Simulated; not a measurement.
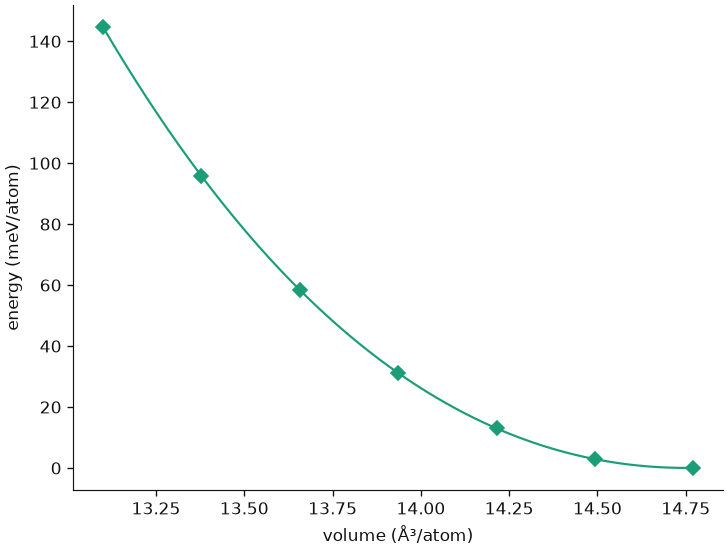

Plotted: energy against volume.

Method: plane-wave DFT, no spin polarisation; energies at scaled volumes of the given cell, shape and fractions fixed, counted from the fit's minimum, third-order Birch-Murnaghan fit. Level: r2SCAN.

**For which of these solids was it computed?**
A. MgO₂, R-3m (No. 166)
B. TiPd₃, Pm-3m (No. 221)
C. Si, I4/mmm (No. 139)

B, TiPd₃: energy from 0 meV/atom to 145 meV/atom, V0 14.75 Å³/atom, B0 198 GPa. The others give: Si, energy from 0.04 meV/atom to 16.00 meV/atom, V0 13.96 Å³/atom, B0 93.7 GPa; MgO₂, energy from 0.00 meV/atom to 41.32 meV/atom, V0 9.978 Å³/atom, B0 146 GPa.

For MgO₂, limits of the calculation: the atomic fractions, and in a volume scan the shape, are frozen while scaling, which makes layered, chain and framework solids too stiff.

For Si, limits of the calculation: the atomic fractions, and in a volume scan the shape, are frozen while scaling, which makes layered, chain and framework solids too stiff.

For TiPd₃, limits of the calculation: the fit and the printed pressures may not fully agree, or the minimum may lie near the end of the range.

Time and hardware: 3 timed runs behind this (r2SCAN equation of state) took 21 to 60 s of wall time each, on 2 threads of various AMD EPYC and Intel Xeon processors. The hosts were shared, so the times are rough. The program was a development build.
